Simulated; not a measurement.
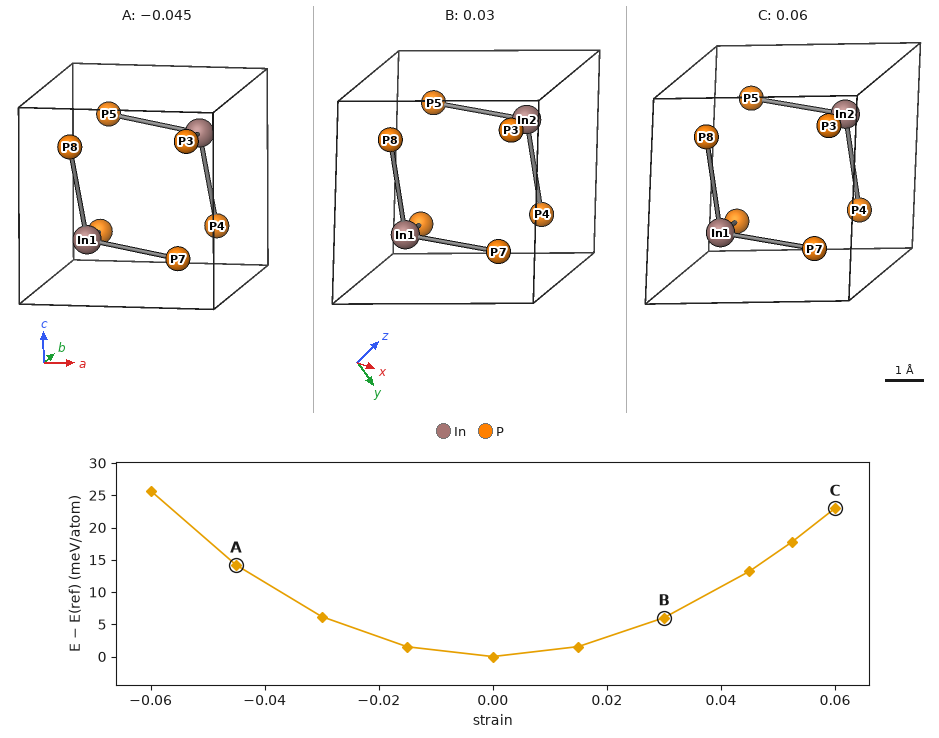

A crystal of InP$_{3}$ (R-3m): the cell is strained along z alone, with the atoms kept at their fractional coordinates. x, y and z are the Cartesian axes of the input. The lettered frames are marked on the plot. The picture is a ball-and-stick view of the cell of the calculation, seen slightly off an axis.

Theory: DFT PBEsol, scalar-relativistic, plane waves, PAW. Settings: plane-wave cutoff 420 eV; k-point mesh 6 × 6 × 6; occupations gaussian; smearing width 0.15 eV; no spin polarisation. Energies (free energies at the smearing named) are counted from the relaxed crystal.

**What does the scan show?**

Of the computed points the lowest is at the strain 0.00, 0.0 meV/atom. The curvature at zero strain, (1/V) d²E/dε², is about 110 GPa; it is C₃₃ with clamped ions. The distortion keeps the space group R-3m. At the strain −0.06 the cell of the drawing goes a 5.400 → 5.282 Å, b 5.400 → 5.282 Å, c 5.400 → 5.282 Å, α 86.9° → 89.4°, β 86.9° → 89.4°, γ 86.9° → 89.4°.

Run times: 10 of the runs behind this (PBEsol single point; inputs of 8 atoms) took 4.8 to 7 s of wall time each (median 5.3 s), on 2 threads of Arm Neoverse V2. The hosts were shared, and the program was a development build.
